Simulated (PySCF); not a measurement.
**Charges calculation of AlCo (part 1 of 2)**

- system: AlCo (2 atoms in the cell)
- method: Kohn-Sham DFT of a periodic cell in Gaussian orbitals, PBEsol, DZVP-MOLOPT-SR/GTH-PBE, spin-polarised (PySCF 2.14.0)

The structure derives from a Materials Project entry. It belongs to a series of runs on one base structure; here: functional = PBEsol.

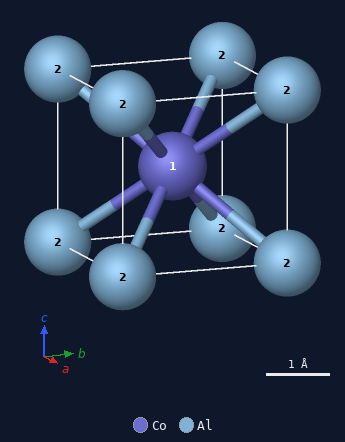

Figure 1. The input geometry (ball-and-stick view of the cell of the calculation, seen slightly off an axis; atoms are numbered from 1 in the order of the input). An atom can appear more than once, as a periodic image. Near neighbours in the periodic cell (some may lie outside the picture): Co has 8 Al at 2.44 Å; Al has 8 Co at 2.44 Å.

Input:
```python
import json
import numpy as np
from pyscf.pbc import gto, scf, dft, df
from pyscf.pbc.tools import pyscf_ase
import spglib
from ase import Atoms
from ase.io import read

conv = read('AlCo.cif')
a, x, z = spglib.find_primitive((conv.cell[:], conv.get_scaled_positions(), conv.numbers), symprec=1e-4)
atoms = Atoms(z, cell=a, scaled_positions=x, pbc=True)
cell = pyscf_ase.cell_from_ase(atoms)
cell.basis = {'Al': 'DZVP-MOLOPT-SR-GTH-q3', 'Co': 'DZVP-MOLOPT-SR-GTH-q17'}
cell.pseudo = {'Al': 'GTH-PBE-q3', 'Co': 'GTH-PBE-q17'}
cell.ke_cutoff = 250  # hartree
cell.exp_to_discard = 0.02
cell.precision = 1e-08
cell.space_group_symmetry = True
cell.symmorphic = False
cell.max_memory = 5880  # MB
cell.verbose = 4
cell.build()

res = {}
kpts = cell.make_kpts([2, 2, 2], space_group_symmetry=True, time_reversal_symmetry=False)
cell.space_group_symmetry = False  # the mesh holds the operations; no search on the supercells of the integral code
mf = dft.KUKS(cell, kpts, xc='pbesol')
mf = mf.multigrid_numint()
mf = mf.smearing(sigma=0.00183747, method='fermi')  # hartree
mf.conv_tol = 1e-07
mf.max_cycle = 60
mf.damp = 0.85
mf.diis_start_cycle = 12

# start: the atomic guess with the open shell of each site polarised
moments = [2.0, 0.0]
shells = ['d', 'p']
dm = mf.get_init_guess()
dm = dm[0] + dm[1]
pop = np.einsum('kij,kji->i', dm, mf.get_ovlp()).real / len(dm)
p = np.zeros(cell.nao)
for i in range(cell.natm):
    idx = [j for j, l in enumerate(cell.ao_labels(fmt=None)) if l[0] == i and l[2][-1] == shells[i]]
    p[idx] = np.clip(moments[i] / max(pop[idx].sum(), 0.1), -1, 1)
w = (p[:, None] + p) / 2
dm0 = np.array([dm * (1 + w) / 2, dm * (1 - w) / 2])

# first stage: moment held at 2 a cell, wide smearing
sigma, tol, cycles = mf.sigma, mf.conv_tol, mf.max_cycle
mf.nelec = (11 * 8, 9 * 8)
mf.fix_spin, mf.sigma, mf.conv_tol, mf.max_cycle = True, 0.01, 1e-4, 20
mf.kernel(dm0)
dm0 = mf.make_rdm1()
mf.fix_spin, mf.sigma, mf.conv_tol, mf.max_cycle = False, sigma, tol, cycles

mf.kernel(dm0)
res.update(converged=bool(mf.converged), e_tot=mf.e_tot, nelec=cell.nelectron, nao=cell.nao, mesh=list(map(int, cell.mesh)), a=cell.lattice_vectors().tolist(), coords=cell.atom_coords().tolist(),
           mo_energy=[[x.tolist() for x in s] for s in mf.mo_energy], mo_occ=[[x.tolist() for x in s] for s in mf.mo_occ])
res.update(e_free=mf.e_free, e_zero=mf.e_zero)
res.update(kpts=kpts.kpts_scaled_ibz.tolist(), weights=kpts.weights_ibz.tolist())
res['parts'] = {k: float(np.real(v)) for k, v in mf.scf_summary.items() if np.isscalar(v)}
json.dump(res, open('results.json', 'w'))
if not mf.converged:
    raise SystemExit('SCF not converged')

print('levels (eV)')
for i, kp in enumerate(res['kpts'][:40]):
    for s in (0, 1):
        print('k %7.4f %7.4f %7.4f %s ' % (*kp, 'ud'[s]), ' '.join('%.3f' % (x * 27.211386) for x in res['mo_energy'][s][i][:18]))

mf = mf.to_khf()  # unfold to the whole mesh
kpts = mf.kpts
# Mulliken populations
dm, s = np.asarray(mf.make_rdm1()), np.asarray(mf.get_ovlp())
sites = cell.aoslice_by_atom()[:, 2:]
pop = np.einsum('skij,kji->si', dm, s).real / len(kpts)
res['moments'] = [(pop[0] - pop[1])[a0:a1].sum() for a0, a1 in sites]
tot = pop[0] + pop[1]
res['mulliken'] = [cell.atom_charge(i) - tot[a0:a1].sum() for i, (a0, a1) in enumerate(sites)]
print('Mulliken charges', np.round(res['mulliken'], 5))
print('Mulliken moments', np.round(res['moments'], 5))
res['meta_lowdin'] = mf.mulliken_meta()[1].tolist()
res['done'] = True
json.dump(res, open('results.json', 'w'))
```

File AlCo.cif:
```
data_AlCo
_cell_length_a 2.81940321
_cell_length_b 2.81940321
_cell_length_c 2.81940321
_cell_angle_alpha 90.00000000
_cell_angle_beta 90.00000000
_cell_angle_gamma 90.00000000
_space_group_name_H-M_alt 'Pm-3m'
_space_group_name_Hall '-P 4 2 3'
_space_group_IT_number 221
loop_
_space_group_symop_operation_xyz
'x,y,z'
'-x,-y,-z'
'-y,x,z'
'y,-x,-z'
'-x,-y,z'
'x,y,-z'
'y,-x,z'
'-y,x,-z'
'x,-y,-z'
'-x,y,z'
'-y,-x,-z'
'y,x,z'
'-x,y,-z'
'x,-y,z'
'y,x,-z'
'-y,-x,z'
'z,x,y'
'-z,-x,-y'
'z,-y,x'
'-z,y,-x'
'z,-x,-y'
'-z,x,y'
'z,y,-x'
'-z,-y,x'
'-z,x,-y'
'z,-x,y'
'-z,-y,-x'
'z,y,x'
'-z,-x,y'
'z,x,-y'
'-z,y,x'
'z,-y,-x'
'y,z,x'
'-y,-z,-x'
'x,z,-y'
'-x,-z,y'
'-y,z,-x'
'y,-z,x'
'-x,z,y'
'x,-z,-y'
'-y,-z,x'
'y,z,-x'
'-x,-z,-y'
'x,z,y'
'y,-z,-x'
'-y,z,x'
'x,-z,y'
'-x,z,-y'
loop_
_atom_site_label
_atom_site_type_symbol
_atom_site_symmetry_multiplicity
_atom_site_Wyckoff_symbol
_atom_site_fract_x
_atom_site_fract_y
_atom_site_fract_z
_atom_site_occupancy
Co1 Co 1 b 0.5000000000 0.5000000000 0.5000000000 1
Al1 Al 1 a 0.0000000000 0.0000000000 0.0000000000 1
```

Machine: 4 threads of AMD EPYC (Zen 3), 32 GiB of memory available, shared host.

Launched with:
```bash
OMP_NUM_THREADS=4 python -u run.py > log
```

Output:
```
Discarded 0 diffused primitive functions, 0 contracted functions

PySCF version 2.14.0

[INPUT] verbose = 4
[INPUT] num. atoms = 2
[INPUT] num. electrons = 20
[INPUT] charge = 0
[INPUT] spin (= nelec alpha-beta = 2S) = 0
[INPUT] symmetry False subgroup None
[INPUT] Mole.unit = angstrom
[INPUT] Symbol           X                Y                Z      unit          X                Y                Z       unit  Magmom
[INPUT]  1 Co     1.409701605000   1.409701605000   1.409701605000 AA    2.663949950810   2.663949950810   2.663949950810 Bohr   0.0
[INPUT]  2 Al     0.000000000000   0.000000000000   0.000000000000 AA    0.000000000000   0.000000000000   0.000000000000 Bohr   0.0

nuclear repulsion = -87.0241685233421
number of shells = 7
number of NR pGTOs = 132
number of NR cGTOs = 39
basis = {'Al': 'DZVP-MOLOPT-SR-GTH-q3', 'Co': 'DZVP-MOLOPT-SR-GTH-q17'}
ecp = {}
lattice vectors  a1 [5.327899902, 0.000000000, 0.000000000]
                 a2 [0.000000000, 5.327899902, 0.000000000]
                 a3 [0.000000000, 0.000000000, 5.327899902]
dimension = 3
low_dim_ft_type = None
Cell volume = 151.241
exp_to_discard = 0.02
rcut = 27.229878652853927 (nimgs = [6 6 6])
precision = 1e-08
pseudo = {'Al': 'GTH-PBE-q3', 'Co': 'GTH-PBE-q17'}
ke_cutoff = 250
    = [39 39 39] mesh (59319 PWs)
[Cell] Point group symbol:  m-3m
time reversal: False
k-points in IBZ                         weights
  0:  0.000000,  0.000000,  0.000000    1/8
  1:  0.500000,  0.000000,  0.000000    3/8
  2:  0.500000,  0.500000,  0.000000    3/8
  3:  0.500000,  0.500000,  0.500000    1/8

******** <class 'pyscf.pbc.scf.smearing.SmearingKsymAdaptedKUKS'> ********
method = SmearingKsymAdaptedKUKS
initial guess = minao
damping factor = 0.85
level_shift factor = 0
DIIS = <class 'pyscf.scf.diis.CDIIS'>
diis_start_cycle = 12
diis_space = 8
diis_damp = 0
SCF conv_tol = 0.0001
SCF conv_tol_grad = None
SCF max_cycles = 20
direct_scf = True
direct_scf_tol = 1e-13

******** PBC SCF flags ********
N kpts (BZ) = 8
N kpts (IBZ) = 4
Exchange divergence treatment (exxdiv) = ewald
    madelung (= occupied orbital energy shift) = 0.26626790404021566
    Total energy shift due to Ewald probe charge = -1/2 * Nelec*madelung = -2.6626790404
DF object = <pyscf.pbc.df.fft.FFTDF object>
number of electrons per unit cell  alpha = 88 beta = 72
XC functionals = pbesol
small_rho_cutoff = 0
Uniform grid, mesh = [39 39 39]
Set gradient conv threshold to 0.01
nelec by numeric integration = [11.0008567   9.00102093]
init E= -147.071616272939
    sigma = 0.01  Optimized mu_alpha = 0.965411102439  entropy = 1.74238310626
    sigma = 0.01  Optimized mu_beta  = 0.812983725766  entropy = 1.74238310626
nelec by numeric integration = [11.  9.]
    Total E(T) = -138.311157919167  Free energy = -138.32858175023  E0 = -138.319869834699
cycle= 1 E= -138.311157919167  delta_E= 8.76  |g|= 15.2  |ddm|= 32.8
    sigma = 0.01  Optimized mu_alpha = 0.655745896215  entropy = 1.1036970887
    sigma = 0.01  Optimized mu_beta  = 0.621265670235  entropy = 1.1036970887
nelec by numeric integration = [11.  9.]
    Total E(T) = -147.040249483008  Free energy = -147.051286453895  E0 = -147.045767968452
cycle= 2 E= -147.040249483008  delta_E= -8.73  |g|= 2.69  |ddm|= 32.4
    sigma = 0.01  Optimized mu_alpha = 0.628091989141  entropy = 1.47091641792
    sigma = 0.01  Optimized mu_beta  = 0.547633565939  entropy = 1.47091641792
nelec by numeric integration = [11.  9.]
    Total E(T) = -147.317832245643  Free energy = -147.332541409822  E0 = -147.325186827732
cycle= 3 E= -147.317832245643  delta_E= -0.278  |g|= 0.631  |ddm|= 1.53
    sigma = 0.01  Optimized mu_alpha = 0.622403378634  entropy = 1.48668843287
    sigma = 0.01  Optimized mu_beta  = 0.529959425306  entropy = 1.48668843287
nelec by numeric integration = [11.  9.]
    Total E(T) = -147.333077461295  Free energy = -147.347944345624  E0 = -147.340510903459
cycle= 4 E= -147.333077461295  delta_E= -0.0152  |g|= 0.207  |ddm|= 0.302
    sigma = 0.01  Optimized mu_alpha = 0.62084490476  entropy = 1.47896022032
    sigma = 0.01  Optimized mu_beta  = 0.525214347369  entropy = 1.47896022032
nelec by numeric integration = [11.  9.]
    Total E(T) = -147.334570209948  Free energy = -147.349359812151  E0 = -147.34196501105
cycle= 5 E= -147.334570209948  delta_E= -0.00149  |g|= 0.121  |ddm|= 0.0891
    sigma = 0.01  Optimized mu_alpha = 0.620300660531  entropy = 1.46839260361
    sigma = 0.01  Optimized mu_beta  = 0.523786030014  entropy = 1.46839260361
nelec by numeric integration = [11.  9.]
    Total E(T) = -147.335040052938  Free energy = -147.349723978974  E0 = -147.342382015956
cycle= 6 E= -147.335040052938  delta_E= -0.00047  |g|= 0.0947  |ddm|= 0.0482
    sigma = 0.01  Optimized mu_alpha = 0.620025140672  entropy = 1.45874306327
    sigma = 0.01  Optimized mu_beta  = 0.523243149211  entropy = 1.45874306327
nelec by numeric integration = [11.  9.]
    Total E(T) = -147.335342343027  Free energy = -147.34992977366  E0 = -147.342636058343
cycle= 7 E= -147.335342343027  delta_E= -0.000302  |g|= 0.0773  |ddm|= 0.0365
    sigma = 0.01  Optimized mu_alpha = 0.619827268766  entropy = 1.45062942015
    sigma = 0.01  Optimized mu_beta  = 0.522946422286  entropy = 1.45062942015
nelec by numeric integration = [11.  9.]
    Total E(T) = -147.335561448053  Free energy = -147.350067742255  E0 = -147.342814595154
cycle= 8 E= -147.335561448053  delta_E= -0.000219  |g|= 0.0633  |ddm|= 0.0293
    sigma = 0.01  Optimized mu_alpha = 0.61965838959  entropy = 1.44391498494
    sigma = 0.01  Optimized mu_beta  = 0.522727381815  entropy = 1.44391498494
nelec by numeric integration = [11.  9.]
    Total E(T) = -147.335723519041  Free energy = -147.350162668891  E0 = -147.342943093966
cycle= 9 E= -147.335723519041  delta_E= -0.000162  |g|= 0.052  |ddm|= 0.0237
    sigma = 0.01  Optimized mu_alpha = 0.619506603179  entropy = 1.43834335413
    sigma = 0.01  Optimized mu_beta  = 0.522541873905  entropy = 1.43834335413
nelec by numeric integration = [11.  9.]
    Total E(T) = -147.335845125253  Free energy = -147.350228558794  E0 = -147.343036842024
cycle= 10 E= -147.335845125253  delta_E= -0.000122  |g|= 0.0427  |ddm|= 0.0193
    sigma = 0.01  Optimized mu_alpha = 0.619369136314  entropy = 1.43368392808
    sigma = 0.01  Optimized mu_beta  = 0.522378241931  entropy = 1.43368392808
nelec by numeric integration = [11.  9.]
    Total E(T) = -147.335937785016  Free energy = -147.350274624297  E0 = -147.343106204657
cycle= 11 E= -147.335937785016  delta_E= -9.27e-05  |g|= 0.0351  |ddm|= 0.0157
    sigma = 0.01  Optimized mu_alpha = 0.618537066405  entropy = 1.41152445409
    sigma = 0.01  Optimized mu_beta  = 0.521395077007  entropy = 1.41152445409
nelec by numeric integration = [11.  9.]
    Total E(T) = -147.336269598995  Free energy = -147.350384843536  E0 = -147.343327221266
cycle= 12 E= -147.336269598995  delta_E= -0.000332  |g|= 0.00916  |ddm|= 0.0854
    sigma = 0.01  Optimized mu_alpha = 0.618303523007  entropy = 1.40437530725
    sigma = 0.01  Optimized mu_beta  = 0.521205575454  entropy = 1.40437530725
nelec by numeric integration = [11.  9.]
    Total E(T) = -147.336347220008  Free energy = -147.350390973081  E0 = -147.343369096545
cycle= 13 E= -147.336347220008  delta_E= -7.76e-05  |g|= 0.00252  |ddm|= 0.0308
    sigma = 0.01  Optimized mu_alpha = 0.618394339733  entropy = 1.40418568406
    sigma = 0.01  Optimized mu_beta  = 0.521321609287  entropy = 1.40418568406
nelec by numeric integration = [11.  9.]
    Total E(T) = -147.336349527058  Free energy = -147.350391383898  E0 = -147.343370455478
Extra cycle  E= -147.336349527058  delta_E= -2.31e-06  |g|= 0.00134  |ddm|= 0.00879
converged SCF energy = -147.336349527058
```
